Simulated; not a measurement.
## Single-point calculation of LiNbO₃ (part 2 of 2)

Continued. System: LiNbO₃ (slab, 30 atoms in the cell). Method: DFT PBEsol, scalar-relativistic, plane waves, PAW, no spin polarisation; cutoff 420 eV, 6×6×1 k-mesh, Gaussian smearing of 0.05 eV. The structure derives from an entry of the Crystallography Open Database. It belongs to a series of runs on one base structure; here: (1 0 1) slab cut from the bulk.

**Output, continued**
```
--- Forces (eV/Å), atoms counted from 1 ---
  atom   1  O      0.81031389    -0.70469168     1.36236727
  atom   2  O     -0.28536473     0.79859600     0.59004756
  atom   3  Li    -0.02851907    -0.02950424    -0.09362365
  atom   4  O      0.22057794    -0.02918629     1.33707900
  atom   5  Nb     0.08572131    -0.16674757    -3.20111348
  atom   6  O     -0.58817230    -0.05122520     0.52601764
  atom   7  O     -0.09732013     0.33617564     0.38784502
  atom   8  Nb    -0.57797451    -0.34926940    -2.85704041
  atom   9  O      0.51954689    -0.14465126     1.05158227
  atom  10  Li     0.00854698     0.03009708    -0.43059212
  atom  11  O     -0.06224537     0.31224091     1.39203839
  atom  12  O     -0.02248945     0.22116815     1.26032058
  atom  13  Li     0.00130702     0.02334087    -0.43943983
  atom  14  O      0.43200730    -0.00789684     0.79392391
  atom  15  Nb    -0.09201143    -0.33485000    -2.26837613
  atom  16  O     -0.36274521     0.08557730     0.54062015
  atom  17  O     -0.31146703     0.12912582     0.53960192
  atom  18  Nb     0.00013174    -0.41332769    -2.18700266
  atom  19  O      0.43596931    -0.02755074     0.91201228
  atom  20  Li     0.00970516     0.03526328    -0.44369866
  atom  21  O     -0.07627985     0.29978909     1.30427738
  atom  22  O     -0.02715340     0.14651394     1.17405803
  atom  23  Li    -0.04641280     0.01501937    -0.48244913
  atom  24  O      0.48169686     0.60870815     1.34323372
  atom  25  Nb     0.86269627    -0.22314348    -1.91019720
  atom  26  O     -0.79512234    -0.12670117     1.81435729
  atom  27  O     -0.59554445     0.20609343     1.22322082
  atom  28  Nb    -0.79230290    -0.69663879    -3.27322186
  atom  29  O      1.37467575     0.22594119     0.88147851
  atom  30  Li    -0.48174186    -0.16829589    -0.84735897
  max |Σ_I F_I| component: 3.24e-5 eV/Å
--- Stress (GPa, compression-positive) ---
       -0.280055       0.249151      -0.546210
        0.249152      -0.600666      -0.084392
       -0.546210      -0.084391      -1.556259
  P = ⅓ Tr σ = -0.8123 GPa (-8.123 kbar)
--- Band table (eV; the first three rows and the last of 20) ---
  k-point 0: bands = ["-56.1553", "-56.0871", "-55.2031", "-54.7529", "-53.6371", "-53.1057", "-46.0847", "-44.0615", "-43.5907", "-42.5051", "-42.0955", "-41.6930", "-32.9083", "-32.5611", "-32.4189", "-32.3584", "-32.2627", "-32.0035", "-31.6904", "-31.5683", "-31.4158", "-31.1316", "-31.0139", "-30.9436", "-30.1175", "-30.0047", "-29.8516", "-29.4368", "-29.3876", "-29.3126", "-19.1664", "-18.6826", "-18.2278", "-18.0821", "-17.9710", "-17.5792", "-17.3862", "-16.9919", "-16.7710", "-16.4591", "-16.4398", "-16.0936", "-15.8881", "-15.3867", "-15.2652", "-14.7879", "-14.4784", "-14.2396", "-6.5712", "-6.2784", "-6.2079", "-5.8732", "-5.6987", "-5.5583", "-5.3123", "-5.2494", "-5.1268", "-4.8520", "-4.8129", "-4.6357", "-4.4961", "-4.4539", "-4.1977", "-4.0006", "-3.9486", "-3.8554", "-3.7110", "-3.6696", "-3.5981", "-3.4156", "-3.3716", "-3.2548", "-3.1533", "-3.0794", "-3.0445", "-2.9363", "-2.7901", "-2.6875", "-2.5977", "-2.4459", "-2.3499", "-2.2508", "-1.9607", "-1.9009", "-1.8934", "-1.7812", "-1.6615", "-1.6213", "-1.4780", "-1.3438", "-1.1815", "-1.1117", "-0.7505", "-0.4388", "-0.3643", "-0.3338", "-0.0092", "0.1213", "0.2984", "0.4395", "0.4533", "0.7486", "0.9578", "1.1370", "1.2808", "1.6620", "1.9981", "2.3083", "2.5507", "2.6542", "3.1615", "3.2692", "3.4924", "3.8072", "3.8547", "3.9374", "3.9991", "4.7104", "4.8230", "4.8876", "5.0687", "5.3451", "5.5535", "5.6570", "5.6934", "5.8618", "5.9074", "6.2284", "6.5917", "6.8504", "6.9170", "7.1552"]
  k-point 1: bands = ["-56.1552", "-56.0872", "-55.2030", "-54.7529", "-53.6371", "-53.1057", "-46.0847", "-44.0615", "-43.5907", "-42.5051", "-42.0955", "-41.6930", "-32.9088", "-32.5612", "-32.4216", "-32.3583", "-32.2601", "-32.0036", "-31.6908", "-31.5684", "-31.4167", "-31.1315", "-31.0135", "-30.9432", "-30.1179", "-30.0048", "-29.8525", "-29.4368", "-29.3874", "-29.3121", "-19.1287", "-18.6726", "-18.2492", "-18.0933", "-17.9503", "-17.5848", "-17.3762", "-16.9766", "-16.7924", "-16.4822", "-16.4225", "-16.0966", "-15.8790", "-15.3801", "-15.2842", "-14.8083", "-14.4752", "-14.2576", "-6.5048", "-6.3172", "-6.1730", "-5.8804", "-5.7280", "-5.5716", "-5.2361", "-5.2168", "-5.0598", "-4.9058", "-4.7447", "-4.6368", "-4.5511", "-4.4198", "-4.1468", "-4.0708", "-3.9625", "-3.8976", "-3.7579", "-3.6955", "-3.5524", "-3.4566", "-3.3521", "-3.2424", "-3.1669", "-3.0848", "-3.0373", "-2.9176", "-2.7607", "-2.7552", "-2.5914", "-2.5004", "-2.3225", "-2.2014", "-2.0717", "-1.9761", "-1.9461", "-1.7861", "-1.6715", "-1.6247", "-1.4578", "-1.3411", "-1.2219", "-1.0602", "-0.7939", "-0.6105", "-0.3943", "-0.2888", "-0.0314", "0.1309", "0.3599", "0.4543", "0.5443", "0.7356", "0.8901", "1.1248", "1.3404", "1.6968", "2.0683", "2.3247", "2.5568", "2.6887", "3.1361", "3.3394", "3.4885", "3.8034", "3.8825", "3.9590", "4.0185", "4.6999", "4.7802", "4.9295", "5.0789", "5.3818", "5.5476", "5.6579", "5.7095", "5.7408", "6.0183", "6.1031", "6.4045", "6.7317", "6.9804", "7.0573"]
  k-point 2: bands = ["-56.1550", "-56.0873", "-55.2030", "-54.7530", "-53.6371", "-53.1057", "-46.0847", "-44.0615", "-43.5907", "-42.5051", "-42.0956", "-41.6931", "-32.9098", "-32.5613", "-32.4267", "-32.3580", "-32.2552", "-32.0037", "-31.6917", "-31.5687", "-31.4187", "-31.1313", "-31.0129", "-30.9422", "-30.1187", "-30.0050", "-29.8542", "-29.4367", "-29.3868", "-29.3111", "-19.0419", "-18.6565", "-18.2939", "-18.1258", "-17.9110", "-17.5835", "-17.3518", "-16.9486", "-16.8371", "-16.5485", "-16.3807", "-16.0891", "-15.8572", "-15.3998", "-15.2958", "-14.8542", "-14.4668", "-14.2937", "-6.5715", "-6.1428", "-6.0530", "-5.8948", "-5.7674", "-5.6060", "-5.2499", "-5.1075", "-4.9928", "-4.8416", "-4.6798", "-4.6144", "-4.5611", "-4.4072", "-4.3206", "-4.1202", "-4.0862", "-3.8662", "-3.8116", "-3.6749", "-3.5810", "-3.4511", "-3.3353", "-3.2205", "-3.1458", "-3.0495", "-2.9847", "-2.9361", "-2.8007", "-2.7816", "-2.6059", "-2.5143", "-2.3426", "-2.2692", "-2.2037", "-2.0726", "-1.9895", "-1.8286", "-1.7329", "-1.6162", "-1.4535", "-1.3456", "-1.2202", "-1.1110", "-0.8766", "-0.7428", "-0.4563", "-0.2266", "-0.0784", "0.1059", "0.4149", "0.4684", "0.7001", "0.7098", "0.8070", "1.1798", "1.4590", "1.7274", "2.1989", "2.3661", "2.5716", "2.7136", "3.1279", "3.4257", "3.4801", "3.8058", "3.8503", "3.9683", "4.0459", "4.7011", "4.8587", "4.9879", "5.0928", "5.1904", "5.5629", "5.6570", "5.7230", "5.7445", "5.9484", "6.1824", "6.5225", "6.6673", "6.9028", "7.0663"]
  k-point 19: bands = ["-56.1359", "-56.1066", "-55.2011", "-54.7550", "-53.6354", "-53.1075", "-46.0847", "-44.0614", "-43.5907", "-42.5051", "-42.0956", "-41.6930", "-32.8436", "-32.6323", "-32.4434", "-32.3296", "-32.3130", "-31.9560", "-31.6370", "-31.6261", "-31.4126", "-31.0816", "-31.0696", "-30.9400", "-30.0738", "-30.0498", "-29.8467", "-29.4457", "-29.3861", "-29.3116", "-18.8610", "-18.7545", "-18.3171", "-18.1793", "-17.8239", "-17.5417", "-17.2790", "-17.1469", "-16.8624", "-16.4758", "-16.3262", "-16.0525", "-15.7968", "-15.5441", "-15.3430", "-14.8080", "-14.4427", "-14.3132", "-6.7999", "-6.4748", "-6.0980", "-6.0231", "-5.8716", "-5.6763", "-5.2679", "-5.2210", "-4.9757", "-4.9510", "-4.6748", "-4.6129", "-4.5173", "-4.4041", "-4.2022", "-4.1021", "-4.0216", "-3.8070", "-3.6956", "-3.5502", "-3.5176", "-3.3877", "-3.3205", "-3.1829", "-3.1245", "-3.1003", "-3.0672", "-2.9196", "-2.8159", "-2.7939", "-2.7065", "-2.5265", "-2.4570", "-2.1935", "-2.0206", "-1.7941", "-1.7654", "-1.6616", "-1.5516", "-1.5019", "-1.4587", "-1.2789", "-1.2478", "-1.2193", "-0.8801", "-0.6236", "-0.2732", "-0.1764", "0.0048", "0.0962", "0.2748", "0.5471", "0.7089", "0.7364", "0.7548", "1.1164", "1.2902", "1.6316", "2.1942", "2.4175", "2.6321", "2.7156", "2.9894", "3.0325", "3.4171", "3.7469", "4.0074", "4.1048", "4.1945", "4.5880", "4.6291", "4.7185", "5.0203", "5.2054", "5.4706", "5.7466", "5.7733", "5.8766", "5.9565", "6.3120", "6.3133", "6.6195", "6.7892", "7.0285"]
```

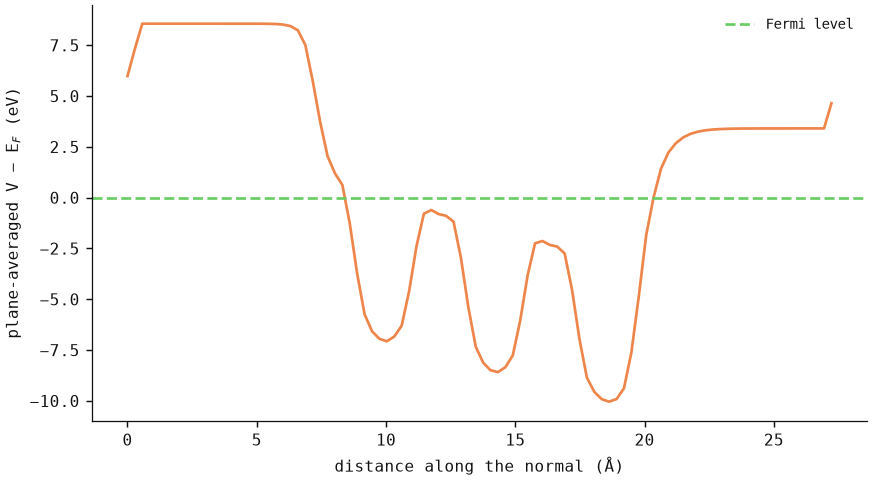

Figure 1. Plane average of the electrostatic potential energy of an electron across the cell, from the Fermi level. The vacuum level lies 3.40 eV above the Fermi level on the upper side and 8.56 eV on the lower.

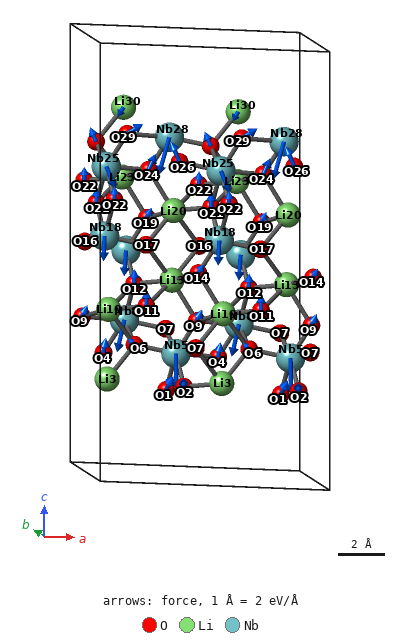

Figure 2. Forces on the atoms as blue arrows (ball-and-stick view of the 2 × 1 repeat of the cell, with the vacuum cut short, seen slightly off an axis; atoms are numbered from 1 in the order of the input); the smallest are left out. The largest act on Nb28 (3.44 eV/Å); Nb5 (3.21 eV/Å); Nb8 (2.94 eV/Å); Nb15 (2.29 eV/Å), among others. The geometry is not a stationary point of this energy.

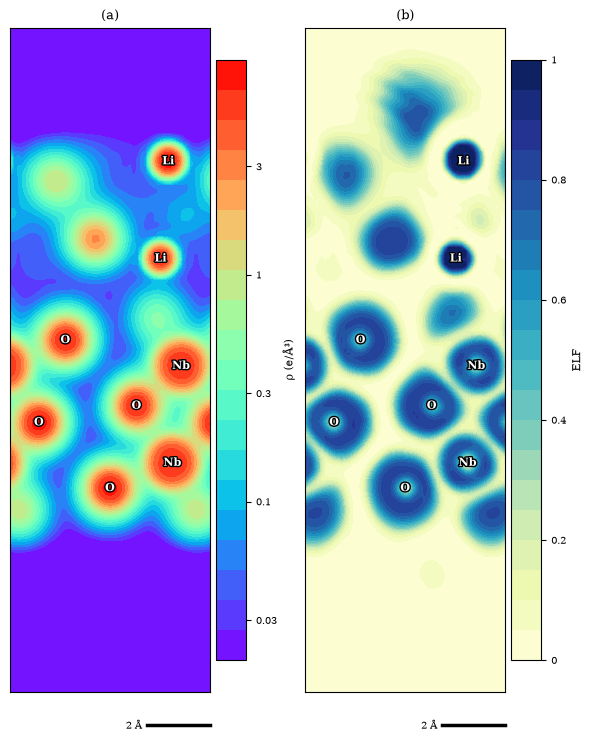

Figure 3. (a) valence charge density (pseudo); (b) ELF on the (100) plane of the calculation cell, a cut from vacuum to vacuum. The section cuts through O, Nb and Li sites. Nb–O (1.89 Å): ρ is about 1.2 e/Å³ halfway; the ELF peaks at about 0.80 in the valence shell of O, 0.6 Å from its nucleus, and drops to about 0.30 between the two atoms (a polar contact without a shared pair, in a metal). Nb–O (2.12 Å): the density is about 0.66 e/Å³ at the midpoint; the ELF peaks at about 0.80 in the valence shell of O, 0.6 Å from its nucleus, and drops to about 0.20 between the two atoms (no shared pair; the contact is polar). The density dies away to nearly zero in the vacuum. The strong features right at Nb and Li lie inside the PAW spheres (semicore, d or f shells) and say nothing about bonding. The fields are those of the smooth PAW valence density.

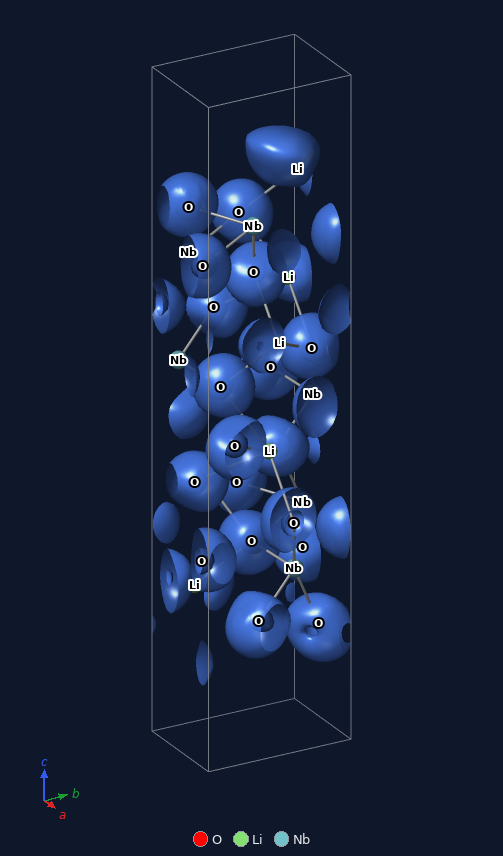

Figure 4. Isosurface of the ELF at 0.7 (blue), seen slightly off an axis. Core shells and regions of very low density are left out. Sticks mark near contacts. Values along some short contacts: Nb–O (1.89 Å): the ELF peaks at about 0.80 in the valence shell of O, 0.5 Å from its nucleus, and drops to about 0.30 between the two atoms (no shared pair; the contact is polar). Li–O (2.14 Å): the ELF is about 0.55 at the midpoint (a polar contact without a shared pair, in a metal).

**Key numbers**

- outcome: converged
- electrons treated: 204
- free energy: −38305.9283 eV
- work function, top face: 3.40 eV
- work function, bottom face: 8.56 eV
- Fermi energy: 0.777 eV
- gap on the k-point mesh: none (metallic)
- work function (upper face): 3.40 eV
- largest force (length of the vector): 3.439 eV/Å
- hardware: 4 threads of Arm Neoverse V1, 24 GiB of memory available, shared host
- wall time: 2.6 min (CPU time 10 min)
- peak memory: 2.8 GiB

Warnings of the run: the exchange-correlation potential is rough where the density is thin.
